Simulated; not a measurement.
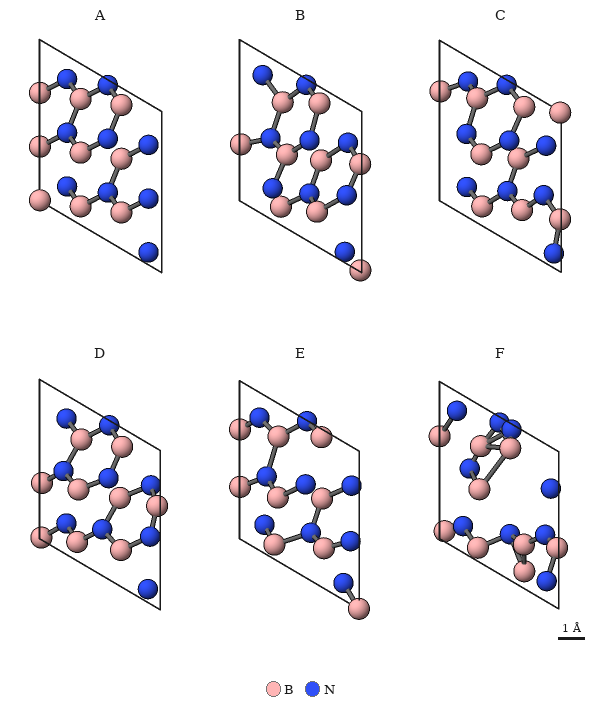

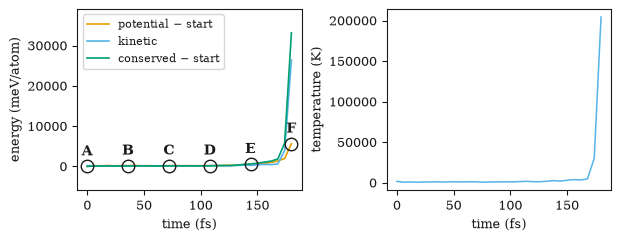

A Born-Oppenheimer molecular dynamics run of an 18-atom cell of BN (set up in Fmm2), 180 fs long. Frames (A at 0 fs, B at 36 fs, C at 72 fs, D at 108 fs, E at 144 fs, F at 180 fs) and the history of the run. Style: ball-and-stick. Shown: the simulation cell, along the b axis. Atoms that leave the cell re-enter on the other side. Bonds to atoms that aren't drawn are left out.

These are results of DFT PBE+D3(BJ), scalar-relativistic, plane waves, PAW, not measurements. Set-up: plane-wave cutoff 420 eV; k-point mesh 2 × 2 × 2; Fermi-Dirac smearing 0.155 eV; volume 1.06 times that of the reference cell; Langevin thermostat and barostat (NPT); set temperature 1800 K; time step 6 fs; friction 0.005 per fs; target pressure 10 GPa.

The input:
```yaml
crystal:
  lattice:
    - [1.2761801381, -3.5638688387, 4.4171488057]
    - [-1.2761801381, -3.5638688387, -4.4171488057]
    - [5.1047205525, 3.5638688387, -2.2085744028]
  atoms:
    - { symbol: B, position: [0.6666828833, 0.2221951944, 0.8888780778] }
    - { symbol: B, position: [0.33334955, 0.4444174167, 0.7777669667] }
    - { symbol: B, position: [1.62167e-05, 0.9999729722, 0.9999891889] }
    - { symbol: B, position: [0.33334955, 0.77775075, 0.1111003] }
    - { symbol: B, position: [1.62167e-05, 0.3333063056, 0.3333225222] }
    - { symbol: B, position: [0.6666828833, 0.8888618611, 0.5555447444] }
    - { symbol: B, position: [0.33334955, 0.1110840833, 0.4444336333] }
    - { symbol: B, position: [1.62167e-05, 0.6666396389, 0.6666558556] }
    - { symbol: B, position: [0.6666828833, 0.5555285278, 0.2222114111] }
    - { symbol: "N", position: [0.88888378, 0.8518603667, 0.7407441467] }
    - { symbol: "N", position: [0.5555504467, 0.0740825889, 0.6296330356] }
    - { symbol: "N", position: [0.2222171133, 0.6296381444, 0.8518552578] }
    - { symbol: "N", position: [0.5555504467, 0.4074159222, 0.9629663689] }
    - { symbol: "N", position: [0.2222171133, 0.9629714778, 0.1851885911] }
    - { symbol: "N", position: [0.88888378, 0.5185270333, 0.4074108133] }
    - { symbol: "N", position: [0.5555504467, 0.7407492556, 0.2962997022] }
    - { symbol: "N", position: [0.2222171133, 0.2963048111, 0.5185219244] }
    - { symbol: "N", position: [0.88888378, 0.1851937, 0.07407748] }
basis:
  ecutwfc: 420
kpoints:
  mp_grid: { grid: [2, 2, 2], shift: [0.5, 0.5, 0.5] }
hamiltonian:
  xc: pbe
  dispersion: d3bj
scf:
  occupations: { method: fermi_dirac, width: 0.1551 }
  lower_state_search: "off"
  convergence: { dr2_threshold: 1.0e-07 }
output:
  forces: true
  stress: true
md:
  timestep: 6.0
  n_steps: 30
  ensemble: npt_langevin
  temperature: 1800.0
  initial_velocities: maxwell_boltzmann
  seed: 62850
  friction: 0.005
  pressure: 10.0
```

Launched with:
```bash
dft run input.yaml --threads 4 --pin off --max-ram 5120MiB --backend cpu --events-out ev --progress --plain --runs-dir out
```

Q: Describe the run.

A: In the second half of the run the atoms are, in the root-mean-square, this far from where they began (common drift taken out): B 0.32 Å, N 0.31 Å. The integration has become unstable, so these distances have no physical meaning. The temperature peaks at 204373 K, at 180 fs, and is 204373 K at the end. The conserved quantity moves between 0 and 33000 meV per atom from its start, in jumps that begin near 168 fs. The integration has failed. The time step of 6 fs is long for the fastest vibrations here (lightest element boron).

The run took roughly 120 core-seconds on a shared host.
